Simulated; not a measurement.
Consider Li$_{3}$H$_{3}$N$_{2}$.

The calculation's input:

```
crystal:
  lattice:
    - [3.67481621, 0.0, 0.0377735536]
    - [0.0, 3.3886489169, 0.0]
    - [-0.1094337016, 0.0, 5.132439844]
  atoms:
    - { symbol: Li, position: [0.4565359174, 0.0, 0.764384604] }
    - { symbol: Li, position: [0.9620796923, 0.5, 0.6833564123] }
    - { symbol: Li, position: [0.6178980562, 0.0, 0.3272012414] }
    - { symbol: H, position: [0.0391204921, 0.2350187192, 0.0839672054] }
    - { symbol: H, position: [0.3039174619, 0.5, 0.3722785416] }
    - { symbol: H, position: [0.0391204921, 0.7649812808, 0.0839672054] }
    - { symbol: "N", position: [0.9365697039, 0.0, 0.9780295028] }
    - { symbol: "N", position: [0.4827581841, 0.5, 0.5308162871] }
kpoints:
  mp_grid: { grid: [6, 8, 4] }
hamiltonian:
  xc: r2scan
  dispersion: rvv10
scf:
  occupations: { method: fermi_dirac, width: 0.03 }
relax:
  f_tol: 0.01
  cell: {}
  max_steps: 120
output:
  write_density: true
  write_potential: true
  elf: true
  volumetric_format: npy
```

Command:

```sh
dft run input.yaml --threads 4 --pin off --max-ram 4608MiB --backend cpu --events-out ev --progress --plain --runs-dir out
```

Below, planes, directions and counts refer to the conventional cell (a = 3.67 Å, b = 3.39 Å, c = 5.14 Å, α = 90.00°, β = 90.18°, γ = 90.00°).

The fields are those of the run's last geometry, not of the input's.

Space group Pm; a cell that goes back to a database of computed crystals (as listed there, or changed since), not necessarily the ambient phase; started from the database structure prototype, which need not be the ambient phase.

The calculation used DFT, r2SCAN+rVV10, plane waves, PAW.

> Predict the valence pseudo-density and electron localisation function between the atoms.

N–H (1.03 Å): ρ at the midpoint is about 2.5 e/Å³; the ELF climbs to about 1 towards the hydrogen, as it does in any bond to H: an ordinary covalent bond to hydrogen.
Li–N (1.92 Å): ρ is about 0.42 e/Å³ halfway; the ELF peaks at about 0.80 in the valence shell of N, 0.7 Å from its nucleus, and falls to about 0.05 next to Li; a closed-shell, largely ionic contact.
Li–N (2.07 Å): ρ is about 0.35 e/Å³ halfway; the ELF peaks at about 0.80 in the valence shell of N, 0.7 Å from its nucleus, and falls to about 0 next to Li; a closed-shell, largely ionic contact.

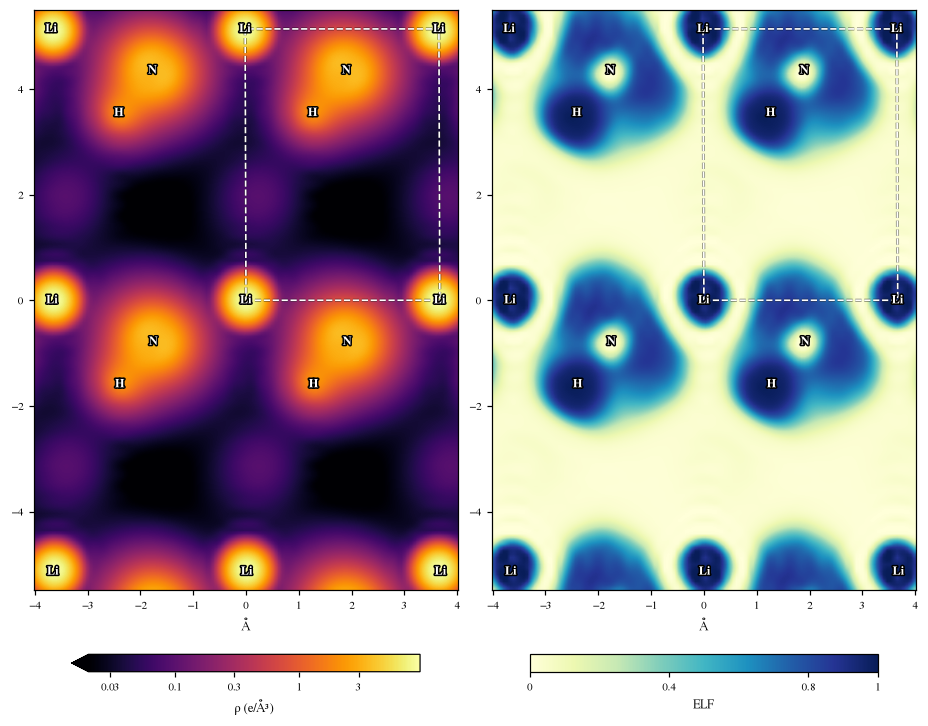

Computed valence pseudo-density and electron localisation function on the (010) plane of the conventional cell, in this order. 

Core electrons are frozen (PAW), and the valence fields are smoothed inside the atomic spheres.

Timing: the r2SCAN+rVV10 relaxation behind this (8 atoms in its input) needed 34 s of wall time on 4 threads of Arm Neoverse V1, with a peak memory of 0.55 GiB. The host was shared, and the program was a development build.
